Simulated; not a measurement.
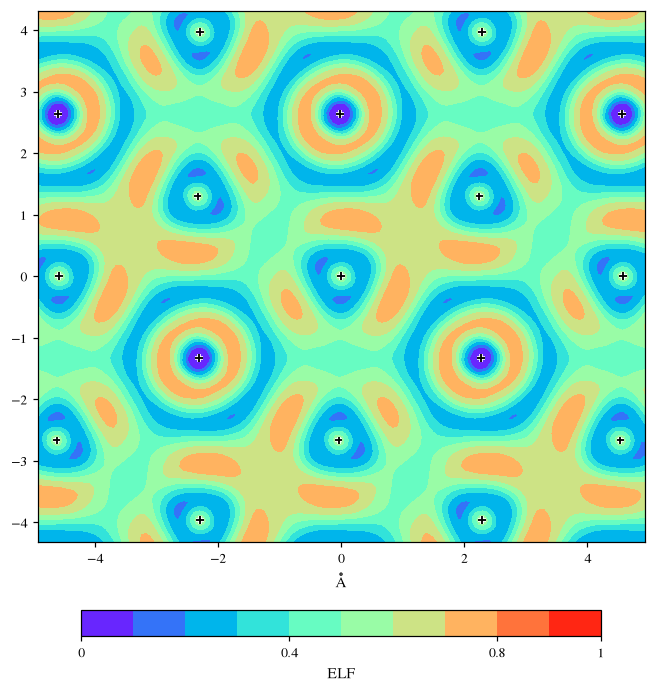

The ELF on a plane through atoms (crosses mark nuclei in the plane).

The calculation used DFT, PBE0, plane waves, PAW.

Candidates:
A. Si₂W, a = 4.58 Å, b = 4.58 Å, c = 6.61 Å, α = 90.00°, β = 90.00°, γ = 120.00°. Space group P6₂22; a cell that goes back to a database of computed crystals (as listed there, or changed since), not necessarily the ambient phase; started from the database structure prototype, which need not be the ambient phase.
B. Ge₂Sb₂Te₅, a = 4.24 Å, b = 4.24 Å, c = 17.32 Å, α = 90.00°, β = 90.00°, γ = 120.00°. Space group P-3m1; a cell that goes back to a database of computed crystals (as listed there, or changed since), not necessarily the ambient phase; started from the database structure prototype, which need not be the ambient phase.

Question: Which candidate gave the map?

Answer: Candidate A: Si₂W on the (001) plane of the conventional cell, which holds Si and W. Si–W (2.63 Å): the ELF peaks at about 0.75 in the valence shell of Si, 0.9 Å from its nucleus, and is about 0.45 at the midpoint. Si–Si (2.67 Å): the ELF peaks at about 0.50 in the valence shell of Si, 0.9 Å from its nucleus, and is about 0.45 at the midpoint.

Run times: of two timed runs behind this (PBE0 single point; inputs of 9 atoms), the shorter took 79 s of wall time and the longer 3.9 min, on one NVIDIA H100 GPU, with 2 threads of AMD EPYC 7R13 (Zen 3). The hosts were shared with other jobs. The program was a development build.
